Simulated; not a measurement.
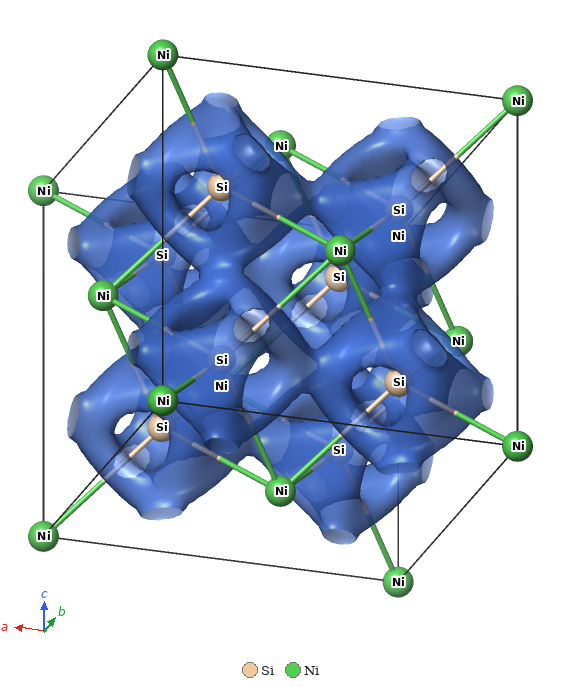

Figure 1: Si$_{2}$Ni. Isosurface of the ELF at 0.6 (blue), seen at an oblique angle. Core shells and regions of very low density are left out. Sticks mark near contacts.

Space group Fm-3m; computed without spin polarisation.

Method: DFT PBEsol, scalar-relativistic, plane waves, PAW.

Core electrons are frozen (PAW), and the valence fields are smoothed inside the atomic spheres.

The calculation's input:

```
crystal:
  lattice:
    - [3.8123023511, 0.0, 0.0]
    - [-1.9061511756, 3.301550683, 0.0]
    - [1.9061511756, 1.1005168943, 3.1127318352]
  atoms:
    - { symbol: Si, position: [0.5, 0.75, 0.75] }
    - { symbol: Si, position: [0.5, 0.25, 0.25] }
    - { symbol: Ni, position: [0.0, 0.0, 0.0] }
basis:
  ecutwfc: 420
kpoints:
  mp_grid: { grid: [9, 9, 11] }
hamiltonian:
  xc: pbesol
scf:
  occupations: { method: gaussian, width: 0.1 }
output:
  forces: true
  stress: true
  eigenvalues: true
  write_density: true
  write_potential: true
  elf: true
  volumetric_format: npy
```

Launched as:

```sh
dft run input.yaml --threads 2 --pin off --max-ram 5120MiB --backend cpu --events-out ev --progress --plain --runs-dir out
```

Below, planes, directions and counts refer to the conventional cell (a = 5.39 Å, b = 5.39 Å, c = 5.39 Å, α = 90.00°, β = 90.00°, γ = 90.00°).

Identify the bonds, lone pairs and shells in this picture.

Answer. The ELF exceeds this value in one network that runs through the whole crystal, counted in one cell of 12 atoms. Any copies at cell faces, edges or corners count once.

Values along some short contacts:
Si–Ni (2.33 Å): the ELF peaks at about 0.75 in the valence shell of Si, 0.9 Å from its nucleus, and is about 0.50 at the midpoint.

Does the calculation make it a metal, or give it a gap?

Answer. It is metallic or semimetallic at this level of theory: no gap opens.
